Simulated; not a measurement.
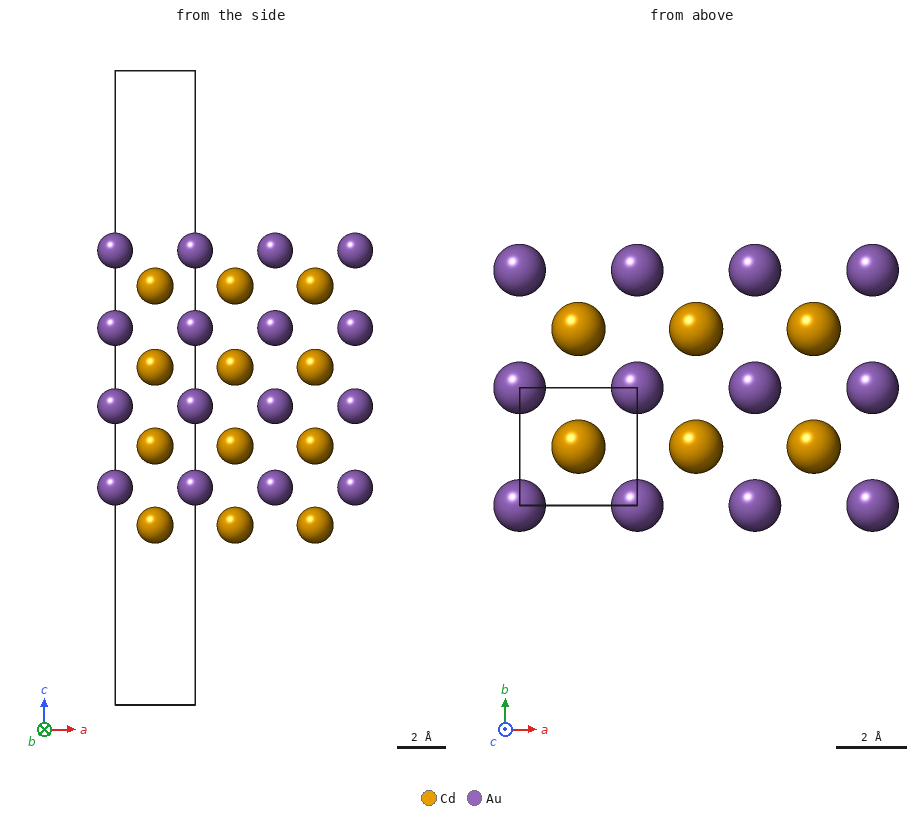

A spheres-only picture of a periodic slab, seen from the side and from above. The surface normal points up in side views; the box is the simulation cell. 3×2 cells are drawn in the plane, with atoms at the edges repeated.

The cell holds 4 Cd, 4 Au. The slab was cut from bulk CdAu (Pm-3m).

> Give the termination of both faces.

The top face ends in Au, the bottom face in Cd. The faces differ, so the slab can carry a dipole.

> Read the thickness off the scale bar.

About 12 Å from the lowest to the highest atom, with about 15 Å of vacuum to the next image.

> Name the atomic layers in order from the top face down.

Eight planes: Au / Cd / Au / Cd / Au / Cd / Au / Cd.

> What is the orientation of the surface?

(1 0 0).

Computational set-up: DFT PBE, scalar-relativistic, plane waves, PAW, plane waves up to 420 eV, a 10×10×1 grid in reciprocal space, Gaussian smearing of 0.1 eV, no spin polarisation.

> Estimate the work function for the two faces.

4.77 eV at the top and 3.69 eV at the bottom.

Its origin is a structure based on an entry of the Crystallography Open Database, from which, or from its relaxed cell, a slab was cut. The atoms were relaxed in a fixed cell with DFT PBE, scalar-relativistic, plane waves, PAW.

Timing: the PBE relaxation behind this (8 atoms in its input) took 2.6 min (wall time) on one thread (processor not recorded). The program was a development build.
